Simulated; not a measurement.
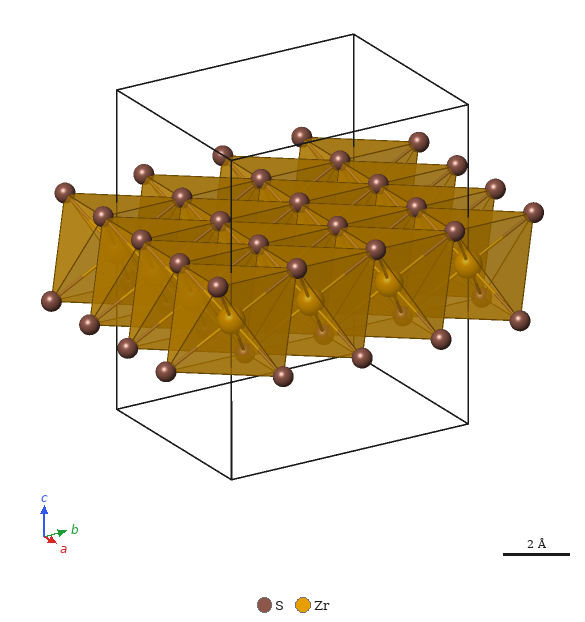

**Figure 1.** The input geometry (polyhedral view of the cell of the calculation, with the vacuum cut short, seen slightly off an axis; polyhedra are completed across the faces of the cell). An atom can appear more than once, as a periodic image.

Single-point calculation, with input and output: ZrS2 (part 1 of 2)

System: ZrS2 (slab, 27 atoms in the cell).
Method: DFT PBE+D3(BJ), scalar-relativistic, plane waves, PAW, no spin polarisation.

The structure derives from an entry of the Crystallography Open Database. It belongs to a series of runs on one base structure; here: the slab at its places in the relaxed adsorbed structure.

The program's output:
```
Engine: dft, x86_64-unknown-linux-gnu
Pseudopotentials: kind: paw
Pseudopotential: S, paw, valence charge 6, recommended cutoff 420 eV (normal), S.paw
Pseudopotential: Zr, paw, valence charge 12, recommended cutoff 420 eV (normal), Zr.paw
Functional definition: PBE
  parameter kappa = 0.804
  parameter beta = 0.06672455060314922
  exchange = pbe_x(kappa = kappa, mu = beta*pi^2/3)
  correlation = pbe_c(beta = beta)
Crystal: 27 atoms, lattice volume = 2254.800 Å³
Basis set: ecut = 420 eV, 44125 PW (Γ), exchange–correlation on 150×150×300 points (8 copies of the dense FFT grid, shifted against one another)
Bands: 135, of which v1, the nominal top of the filled ones, is band 108 counted from 1 (107 counted from 0)
Symmetry: 1 space group operations
Space group: P1 (ITA 1), of the structure as read, at distance tolerance 1.3e-4 Å
k-points: 4
Non-local potential: S, projectors of the file, l = 0: 2, l = 1: 2, l = 2: 2
Non-local potential: Zr, projectors of the file, l = 0: 3, l = 1: 2, l = 2: 2, l = 3: 2
PAW form: soft (Blöchl's): semilocal exchange-correlation on the pseudo side does not see the compensation charge
PAW one-centre angular grid: S, 110 points (default); XC on 64 Gauss nodes
PAW one-centre angular grid: Zr, 590 points (default); XC on 64 Gauss nodes
Initial density: superposition of atomic densities (neutral atoms: chi_scale 0, normalization atom), corrected by the library's trained network
Initial wavefunctions: pseudopotential atomic-orbital guess
Functional: x = pbe(κ = 0.804, μ = 0.2195149727645171), c = pbe(β = 0.06672455060314922)
SCF iter   1: F=—  HF=-53940.271401 eV  |F-HF|=—  |Δ(HF+E_count)|=         —  Δρ=6.62e-4  dr2=1.63e-2  ethr=1.77e-3  p=-0.001 e·Å  D=-1.16e-4 V/Å  ΔV_dip=0.00 eV  dr2_dipole=3.47e-9  V_vac-E_F(+/−)=5.71/5.70 eV  ⟨swp⟩=7.8  Hψ=2374  notcnv=0  defer=6
efield: sawtooth ramp at fractional position 0.9123 (placed from the atoms, in the widest stretch of the axis that holds none; the zero of the levels goes with the place), width 0.0400; the density the first Hamiltonian is built on has a dipole p = -0.001 e·Å; the dipole correction subtracts the counter field D = -1.16e-4 V/Å, which shifts the + side's vacuum level by +0.00 eV against the − side's; the planar-averaged density in the ramp window peaks in size at 4.0e-6 e/Å³
preconditioner: auto → Resta (q_TF=auto, 1.846 Å⁻¹)  ε∞=2.7  [insulator: Δε(μ)=1.049 eV  Ē_g=7.223 eV  σ=0.050 eV  W_gap=1.00  n_scr=234 (ndim 8)  ℏωp=9.4 eV  f_vac=0.699  D(μ)=0.00/eV (n_scr^D=0)  ε∞_Penn≈2.7  vacuum switching on, ρ_ref=3.8e-3 e/Å³]
SCF iter   2: F=—  HF=-53940.266653 eV  |F-HF|=—  |Δ(HF+E_count)|=   4.75e-3  Δρ=3.53e-4  dr2=3.74e-3  ethr=7.55e-6  p=-0.001 e·Å  D=-1.09e-4 V/Å  ΔV_dip=0.00 eV  dr2_dipole=1.94e-9  V_vac-E_F(+/−)=5.77/5.77 eV  ⟨swp⟩=2.0  Hψ=1055  notcnv=0  defer=30
SCF iter   3: F=—  HF=-53940.272803 eV  |F-HF|=—  |Δ(HF+E_count)|=   6.15e-3  Δρ=1.59e-4  dr2=2.08e-3  ethr=1.73e-6  p=-0.001 e·Å  D=-1.15e-4 V/Å  ΔV_dip=0.00 eV  dr2_dipole=2.28e-8  V_vac-E_F(+/−)=5.82/5.81 eV  ⟨swp⟩=2.0  Hψ=755  notcnv=0  defer=30
SCF iter   4: F=—  HF=-53940.273256 eV  |F-HF|=—  |Δ(HF+E_count)|=   4.53e-4  Δρ=4.73e-5  dr2=1.33e-4  ethr=9.62e-7  p=-0.001 e·Å  D=-1.05e-4 V/Å  ΔV_dip=0.00 eV  dr2_dipole=8.73e-9  V_vac-E_F(+/−)=5.83/5.83 eV  ⟨swp⟩=2.0  Hψ=683  notcnv=0  defer=30
SCF iter   5: F=—  HF=-53940.273213 eV  |F-HF|=—  |Δ(HF+E_count)|=   4.32e-5  Δρ=1.83e-5  dr2=9.08e-6  ethr=6.15e-8  p=-0.001 e·Å  D=-1.16e-4 V/Å  ΔV_dip=0.00 eV  dr2_dipole=3.29e-8  V_vac-E_F(+/−)=5.85/5.84 eV  ⟨swp⟩=2.0  Hψ=702  notcnv=0  defer=30
SCF iter   6: F=—  HF=-53940.274194 eV  |F-HF|=—  |Δ(HF+E_count)|=   9.81e-4  Δρ=4.51e-6  dr2=2.35e-6  ethr=4.20e-9  p=-0.001 e·Å  D=-8.55e-5 V/Å  ΔV_dip=0.00 eV  dr2_dipole=3.92e-7  V_vac-E_F(+/−)=5.85/5.85 eV  ⟨swp⟩=3.0  Hψ=762  notcnv=0  defer=30
SCF iter   7: F=—  HF=-53940.274193 eV  |F-HF|=—  |Δ(HF+E_count)|=   2.33e-7  Δρ=2.22e-6  dr2=3.28e-7  ethr=1.09e-9  p=-0.001 e·Å  D=-1.18e-4 V/Å  ΔV_dip=0.00 eV  dr2_dipole=5.51e-8  V_vac-E_F(+/−)=5.85/5.84 eV  ⟨swp⟩=2.0  Hψ=658  notcnv=0  defer=30
SCF iter   8: F=-53940.274193 eV  HF=-53940.274193 eV  |F-HF|=1.27e-8  |Δ(HF+E_count)|=   8.14e-8  Δρ=9.15e-7  dr2=5.33e-8  ethr=4.63e-11  p=-0.001 e·Å  D=-1.08e-4 V/Å  ΔV_dip=0.00 eV  dr2_dipole=4.10e-10  V_vac-E_F(+/−)=5.85/5.84 eV  ⟨swp⟩=12.5  Hψ=2417  notcnv=0
SCF 1 converged in 8 iterations: F = -53940.274193 eV  dr2 = 5.33e-8
  greatest PAW one-centre occupation: 0.995 electrons in one spin orbital (limit 2), on the Zr atom at site 9 (counted from 0), in its partial waves of l = 0
SCF converged after 8 iterations
Free energy (F): -53940.274193 eV
Harris-Foulkes:  -53940.274193 eV  (|F-HF|=1.27e-8)
Internal energy: -53940.274193 eV  (E = F + TS)
E sigma→0 (E₀):  -53940.274193 eV
Fermi energy:    -2.222763 eV
Dipole field:    D = -0.000116 V/Å  (p = -0.001451 e·Å, saw-weighted, corrected)
Work function:   Φ+ = 5.8473 eV   Φ− = 5.8448 eV
Levels:          The Fermi level and band energies are counted from a zero that moves with the ramp; work functions are not
--- Per-component energies (eV) ---
  E_band       = -3581.776926
  E_kinetic    = 4923.413724
  E_local      = -107945.042875  (includes V_loc(G=0)·N_el)
  E_nonlocal   = 1211.069510
  E_hartree    = 51167.362424
  E_xc         = -3212.330233
  E_vxc        = -3303.053629  (∫ρ·V_xc dr)
  E_paw        = -37384.590656  (= ΣΔE_a)
  E_vpaw       = -802.883256  (= ΣTr[D̂ρ^β])
  E_aug_tail   = 0.000241  (compensation charges beyond the density's cutoff)
  E_efield     = 0.000000  (sawtooth field / dipole correction)
  E_vefield    = -0.000027  (∫n·V_field dr)
  E_ewald      = 37306.526362
  E_disp       = -6.682691  (pairwise vdW)
  E_smearing   = -0.000000  (= −TS)
  E_closure    = 0.000000  (closes the sum)
  Σ components = -53940.274193   (vs F -53940.274193, Δ=0.00e0)
--- Forces (eV/Å), atoms counted from 1 ---
  atom   1  S      0.01897596     0.00276871    -0.01328914
  atom   2  S      0.00696452    -0.00357503    -0.00174474
  atom   3  S     -0.00226082     0.01462205     0.00319277
  atom   4  S     -0.01422281     0.00485761     0.00964779
  atom   5  S      0.00414640    -0.01111485     0.00342543
  atom   6  S     -0.00010375     0.00050073    -0.00014335
  atom   7  S     -0.00495307     0.00174916    -0.00988830
  atom   8  S     -0.01585095    -0.00723711     0.01143852
  atom   9  S      0.00227103    -0.00668026    -0.01068300
  atom  10  Zr    -0.04650420    -0.01550907     0.02125452
  atom  11  Zr    -0.00963671     0.00385455     0.00823203
  atom  12  Zr    -0.00302986    -0.02322845     0.00303524
  atom  13  Zr     0.02124972    -0.04143035    -0.03168777
  atom  14  Zr    -0.03542783     0.04593594    -0.01129521
  atom  15  Zr     0.01532433    -0.00713446     0.01813266
  atom  16  Zr     0.02865993    -0.01623126     0.02619669
  atom  17  Zr     0.04757429     0.02831752    -0.01393397
  atom  18  Zr    -0.01237784     0.02495702     0.03430592
  atom  19  S     -0.00259870     0.00339507     0.01476578
  atom  20  S     -0.00353525     0.00066307    -0.01280031
  atom  21  S      0.00325764    -0.00175465     0.02390062
  atom  22  S      0.01654075     0.00661301     0.02980654
  atom  23  S     -0.00087867     0.00013847    -0.02386629
  atom  24  S     -0.00306711     0.00168842    -0.00750160
  atom  25  S     -0.00651707     0.00514562    -0.01322357
  atom  26  S      0.00450549    -0.00720866    -0.01390206
  atom  27  S     -0.00850613    -0.00410277    -0.04329288
  max |Σ_I F_I| component: 8.23e-5 eV/Å
--- Band table (eV) ---
  k-point 0: bands = ["-51.6113", "-51.5986", "-51.5967", "-51.5948", "-51.5939", "-51.5931", "-51.5917", "-51.5862", "-51.5850", "-29.7383", "-29.7368", "-29.7353", "-29.7347", "-29.7334", "-29.7327", "-29.7151", "-29.7150", "-29.7148", "-29.7146", "-29.6832", "-29.6375", "-29.6366", "-29.6348", "-29.6333", "-29.6325", "-29.6315", "-29.6108", "-29.6105", "-29.5681", "-29.5675", "-29.5666", "-29.5653", "-29.5644", "-29.5639", "-29.5192", "-29.5191", "-15.2319", "-14.4521", "-14.4481", "-14.4461", "-14.4442", "-14.4417", "-14.4387", "-14.0899", "-14.0830", "-14.0803", "-14.0793", "-14.0770", "-14.0756", "-14.0723", "-14.0372", "-14.0367", "-14.0339", "-14.0318", "-6.5747", "-6.4329", "-6.4310", "-6.4303", "-6.4274", "-6.4256", "-6.4239", "-6.0425", "-6.0424", "-6.0403", "-6.0402", "-5.8921", "-5.8917", "-5.7963", "-5.7945", "-5.7938", "-5.7924", "-5.7918", "-5.7904", "-5.3699", "-5.3697", "-5.1958", "-5.1930", "-5.1916", "-5.1885", "-5.1869", "-5.1844", "-5.1204", "-5.1183", "-5.1167", "-5.1157", "-5.1139", "-5.1122", "-4.6307", "-4.6305", "-4.6303", "-4.6288", "-4.3669", "-4.3666", "-3.7132", "-3.7113", "-3.7107", "-3.7065", "-3.7063", "-3.7043", "-3.6761", "-3.6128", "-3.6085", "-3.6070", "-3.6054", "-3.6041", "-3.6021", "-2.7499", "-2.7498", "-1.5099", "-1.5092", "-1.5086", "-1.5042", "-1.5027", "-1.5021", "-1.0816", "-1.0815", "-0.2977", "-0.2976", "-0.2191", "0.4030", "0.4051", "0.4057", "0.4066", "0.4243", "0.4254", "0.4268", "0.4287", "0.4292", "0.4306", "0.7212", "0.7235", "0.7246", "0.7265", "0.7282", "0.7294"]
```

Run time: the PBE+D3(BJ) single point behind this (27 atoms in its input) took 14 s (wall time) on 4 threads of Intel Xeon 6975P-C (Granite Rapids), with a peak memory of 6.1 GiB. The command was `dft run input.yaml --threads 4 --pin off --max-ram 10240MiB --backend cpu --events-out ev --progress --plain --runs-dir out`. The host was shared, and the program was a development build.
